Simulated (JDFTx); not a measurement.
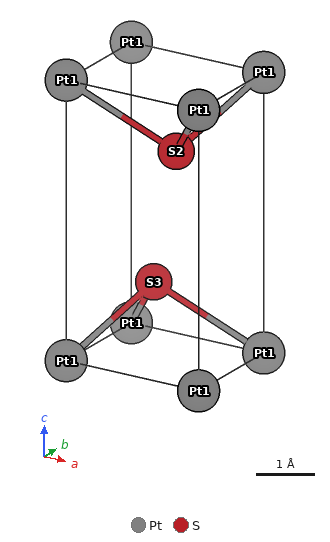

The structure as given in the input (ball-and-stick view of the cell of the calculation, seen slightly off an axis; atoms are numbered from 1 in the order of the input). An atom can appear more than once, as a periodic image.

Single-point calculation at one volume of an equation of state of PtS2

- system: PtS2 (P-3m1, 3 atoms in the cell)
- method: Kohn-Sham DFT of a periodic cell, PBEsol, PseudoDojo-SR-PBEsol-0.4.1-standard, no spin polarisation (JDFTx 1.7.0 (patched build))

The structure derives from an entry of the Crystallography Open Database. It belongs to a series of runs on one base structure; here: volume scaled by 0.96.

**Log**
```
*************** JDFTx 1.7.0 (patched build) ***************

Input parsed successfully to the following command list (including defaults):
[... the input with its defaults ...]

---------- Setting up symmetries ----------

Found 24 point-group symmetries of the bravais lattice
Found 12 space-group symmetries with basis
Applied RMS atom displacement 3.11371e-10 bohrs to make symmetries exact.

---------- Initializing the Grid ----------
R =
[      6.60518     -3.30259            0  ]
[            0      5.72026            0  ]
[            0            0      9.39326  ]
unit cell volume = 354.909
G =
[   0.951251   0.549205         -0  ]
[          0    1.09841          0  ]
[          0         -0   0.668904  ]
Minimum fftbox size, Smin = [  56  56  80  ]
Chosen fftbox size, S = [  56  56  80  ]

---------- Initializing tighter grid for wavefunction operations ----------
R =
[      6.60518     -3.30259            0  ]
[            0      5.72026            0  ]
[            0            0      9.39326  ]
unit cell volume = 354.909
G =
[   0.951251   0.549205         -0  ]
[          0    1.09841          0  ]
[          0         -0   0.668904  ]
Minimum fftbox size, Smin = [  40  40  56  ]
Chosen fftbox size, S = [  40  40  56  ]

---------- Exchange Correlation functional ----------
Initalized PBEsol GGA exchange.
Initalized PBEsol GGA correlation.

---------- Setting up pseudopotentials ----------
Width of ionic core gaussian charges (only for fluid interactions / plotting) set to 0

Reading pseudopotential file 'pseudo/Pt.upf':
  'Pt' pseudopotential, 'PBESOL' functional
  Generated using ONCVPSP code by D. R. Hamann
  18 valence electrons, 4 orbitals, 8 projectors, 1001 radial grid points, with lMax = 3
    5S    l: 0   occupation:  2.0   eigenvalue: -3.744084
    5P    l: 1   occupation:  6.0   eigenvalue: -2.059473
    5D    l: 2   occupation:  9.0   eigenvalue: -0.226650
    6S    l: 0   occupation:  1.0   eigenvalue: -0.209389
  Core radius for overlap checks: 1.88 bohrs.

Reading pseudopotential file 'pseudo/S.upf':
  'S' pseudopotential, 'PBESOL' functional
  Generated using ONCVPSP code by D. R. Hamann
  6 valence electrons, 2 orbitals, 6 projectors, 1001 radial grid points, with lMax = 2
    3S    l: 0   occupation:  2.0   eigenvalue: -0.631879
    3P    l: 1   occupation:  4.0   eigenvalue: -0.256451
  Core radius for overlap checks: 1.58 bohrs.

Initialized 2 species with 3 total atoms.

Folded 1 k-points by 9x9x5 to 405 k-points.

---------- Setting up k-points, bands, fillings ----------
Reduced to 50 k-points under symmetry.
Computing the number of bands and number of electrons
Calculating initial fillings.
nElectrons:  30.000000   nBands: 22   nStates: 50

----- Setting up reduced wavefunction bases (one per k-point) -----
average nbasis = 4613.849 , ideal nbasis = 4614.077

---------- Setting up ewald sum ----------
Optimum gaussian width for ewald sums = 2.351954 bohr.
Real space sum over 1089 unit cells with max indices [  5  5  4  ]
Reciprocal space sum over 2873 terms with max indices [  6  6  8  ]

---------- Allocating electronic variables ----------
Initializing wave functions:  linear combination of atomic orbitals
Note: number of bands (22) exceeds available atomic orbitals (18)
Pt pseudo-atom occupations:   s ( 2 0 )  p ( 6 )  d ( 10 )
S pseudo-atom occupations:   s ( 2 )  p ( 4 )
	FillingsUpdate:  mu: +0.500783262  nElectrons: 30.000000
LCAOMinimize: Iter:   0  F: -140.8566631306840122  |grad|_K:  1.290e-02  alpha:  1.000e+00
	FillingsUpdate:  mu: +0.552889592  nElectrons: 30.000000
LCAOMinimize: Iter:   1  F: -141.4827037736715454  |grad|_K:  5.764e-03  alpha:  4.414e-01  linmin:  1.952e-01  cgtest: -9.276e-01
LCAOMinimize: 	Bad step direction: g.d > 0.
[... 14 lines of inner loops ...]
LCAOMinimize: Iter:   7  F: -141.6153306370588041  |grad|_K:  3.073e-06  alpha:  5.137e-01  linmin:  1.550e-05  cgtest: -2.060e-04
	FillingsUpdate:  mu: +0.461962897  nElectrons: 30.000000
LCAOMinimize: Iter:   8  F: -141.6153306921806063  |grad|_K:  4.157e-07  alpha:  4.825e-01  linmin:  2.092e-04  cgtest:  7.077e-04
LCAOMinimize: Converged (|Delta F|<1.000000e-06 for 2 iters).

-------- Electronic minimization -----------
Will mix electronic density at each iteration.
	FillingsUpdate:  mu: +0.461962897  nElectrons: 30.000000
	FillingsUpdate:  mu: +0.445933836  nElectrons: 30.000000
SCF: Cycle:  0   F: -141.741097115129861   dF: -1.258e-01   |Residual|: 1.472e-01   |deigs|: 1.429e-01
	FillingsUpdate:  mu: +0.447135180  nElectrons: 30.000000
SCF: Cycle:  1   F: -141.788252708412102   dF: -4.716e-02   |Residual|: 7.051e-02   |deigs|: 1.080e-02
	FillingsUpdate:  mu: +0.446724675  nElectrons: 30.000000
SCF: Cycle:  2   F: -141.795632159341494   dF: -7.379e-03   |Residual|: 2.185e-02   |deigs|: 5.565e-03
	FillingsUpdate:  mu: +0.447578201  nElectrons: 30.000000
SCF: Cycle:  3   F: -141.796280775662154   dF: -6.486e-04   |Residual|: 1.170e-02   |deigs|: 3.115e-03
	FillingsUpdate:  mu: +0.448263944  nElectrons: 30.000000
SCF: Cycle:  4   F: -141.796284557101927   dF: -3.781e-06   |Residual|: 3.107e-03   |deigs|: 7.706e-04
	FillingsUpdate:  mu: +0.448309788  nElectrons: 30.000000
SCF: Cycle:  5   F: -141.796306636148699   dF: -2.208e-05   |Residual|: 9.649e-04   |deigs|: 2.217e-04
	FillingsUpdate:  mu: +0.448440233  nElectrons: 30.000000
SCF: Cycle:  6   F: -141.796307689440908   dF: -1.053e-06   |Residual|: 3.344e-04   |deigs|: 1.215e-04
	FillingsUpdate:  mu: +0.448466241  nElectrons: 30.000000
SCF: Cycle:  7   F: -141.796307954882479   dF: -2.654e-07   |Residual|: 1.218e-04   |deigs|: 5.054e-05
	FillingsUpdate:  mu: +0.448472548  nElectrons: 30.000000
SCF: Cycle:  8   F: -141.796308037949387   dF: -8.307e-08   |Residual|: 3.272e-05   |deigs|: 2.418e-05
	FillingsUpdate:  mu: +0.448472781  nElectrons: 30.000000
SCF: Cycle:  9   F: -141.796308072438563   dF: -3.449e-08   |Residual|: 2.043e-05   |deigs|: 2.065e-05
	FillingsUpdate:  mu: +0.448471016  nElectrons: 30.000000
SCF: Cycle: 10   F: -141.796308083942364   dF: -1.150e-08   |Residual|: 1.719e-05   |deigs|: 1.244e-05
	FillingsUpdate:  mu: +0.448471206  nElectrons: 30.000000
SCF: Cycle: 11   F: -141.796308089930363   dF: -5.988e-09   |Residual|: 6.352e-06   |deigs|: 1.683e-05
	FillingsUpdate:  mu: +0.448471422  nElectrons: 30.000000
SCF: Cycle: 12   F: -141.796308091798466   dF: -1.868e-09   |Residual|: 1.534e-06   |deigs|: 9.316e-06
	FillingsUpdate:  mu: +0.448471390  nElectrons: 30.000000
SCF: Cycle: 13   F: -141.796308092880395   dF: -1.082e-09   |Residual|: 1.920e-06   |deigs|: 1.845e-05
	FillingsUpdate:  mu: +0.448471368  nElectrons: 30.000000
SCF: Cycle: 14   F: -141.796308093168619   dF: -2.882e-10   |Residual|: 2.141e-06   |deigs|: 1.106e-05
	FillingsUpdate:  mu: +0.448471390  nElectrons: 30.000000
SCF: Cycle: 15   F: -141.796308093328491   dF: -1.599e-10   |Residual|: 4.000e-06   |deigs|: 1.722e-05
SCF: Converged (|Delta E|<1.000000e-09 for 2 iters).

Setting wave functions to eigenvectors of Hamiltonian

# Stress tensor in Cartesian coordinates [Eh/a0^3]:
[ -0.000515244            0            0  ]
[            0 -0.000515244            0  ]
[            0            0 -0.000371125  ]

# Ionic positions in lattice coordinates:
ion Pt   0.000000000000000   0.000000000000000   0.000000000000000 1
ion S   0.666666666666667   0.333333333333333   0.773000000000000 1
ion S   0.333333333333333   0.666666666666667   0.227000000000000 1

# Forces in Cartesian coordinates:
force Pt   0.000000000000000  -0.000000000000000   0.000000000000000 1
force S   0.000000000000000   0.000000000000000  -0.031309797618579 1
force S  -0.000000000000000  -0.000000000000000   0.031309797618580 1

# Energy components:
   Eewald =      -90.5319178089135619
       EH =       44.0580435199047855
     Eloc =     -132.2724329493775315
      Enl =       11.0208779401730066
      Exc =      -30.0250092294938504
 Exc_core =       10.8331029601840854
       KE =       45.1210276651639788
-------------------------------------
     Etot =     -141.7963079023591035
       TS =        0.0000001909693967
-------------------------------------
        F =     -141.7963080933284914

IonicMinimize: Iter:   0  F: -141.796308093328491  |grad|_K:  1.476e-02
IonicMinimize: None of the convergence criteria satisfied after 0 iterations.

#--- Lowdin population analysis ---
# oxidation-state Pt +0.658
# oxidation-state S -0.201 -0.201

Dumping 'run.eigStats' ...
	eMin: -3.239433 at state 2 ( [ +0.000000 +0.000000 +0.400000 ] spin 0 )
	HOMO: +0.431583 at state 9 ( [ +0.000000 +0.222222 +0.200000 ] spin 0 )
	mu  : +0.448471
	LUMO: +0.467798 at state 14 ( [ +0.000000 +0.333333 +0.200000 ] spin 0 )
	eMax: +0.873391 at state 0 ( [ +0.000000 +0.000000 +0.000000 ] spin 0 )
	HOMO-LUMO gap: +0.036215
	Optical gap  : +0.037855 at state 9 ( [ +0.000000 +0.222222 +0.200000 ] spin 0 )
Done!
```

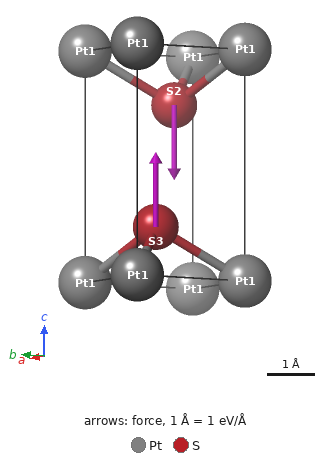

Forces on the atoms as pink arrows (ball-and-stick view of the cell of the calculation, seen at an oblique angle; atoms are numbered from 1 in the order of the input). The largest act on S2, S3 (1.61 eV/Å). The geometry is not a stationary point of this energy.

This output came from the following input.

**Input**
```
lattice \
    6.6051843819    -3.3025921910     0.0000000000 \
    0.0000000000     5.7202574715     0.0000000000 \
    0.0000000000     0.0000000000     9.3932611943
coords-type Lattice
ion Pt     0.0000000000     0.0000000000     0.0000000000 1
ion S      0.6666666667     0.3333333333     0.7730000000 1
ion S      0.3333333333     0.6666666667     0.2270000000 1

ion-species pseudo/Pt.upf
ion-species pseudo/S.upf
elec-cutoff 42 336
elec-ex-corr gga-PBEsol
kpoint-folding 9 9 5
elec-smearing Fermi 0.0018374661
elec-n-bands 22
electronic-SCF nIterations 100 energyDiffThreshold 1e-09
electronic-minimize nIterations 30 energyDiffThreshold 1e-7
forces-output-coords Cartesian

dump-name run.$VAR
dump End Ecomponents EigStats BandEigs Kpoints Forces Stress ElecDensity Dtot KEdensity
```

Run as:
```bash
jdftx -c 1 -i PtS2.in -o PtS2.out
```

**Results in brief**

- outcome: converged
- space group (tolerance 0.01 Å): P-3m1 (164)
- electrons treated: 30
- free energy: −3858.4741 eV
- gap on the k-point mesh: 0.99 eV
- pressure: 13.75 GPa
- largest force (length of the vector): 1.610 eV/Å
- hardware: 1 thread of Intel Xeon @ 2.70GHz, 189 GiB of memory available, shared host
- wall time: 4.9 min
- peak memory: 0.4 GiB

**Remarks**

Spin–orbit coupling is left out, which matters for Pt. The cell is under a pressure of 13.7 GPa at this level, so it is not at its equilibrium volume.
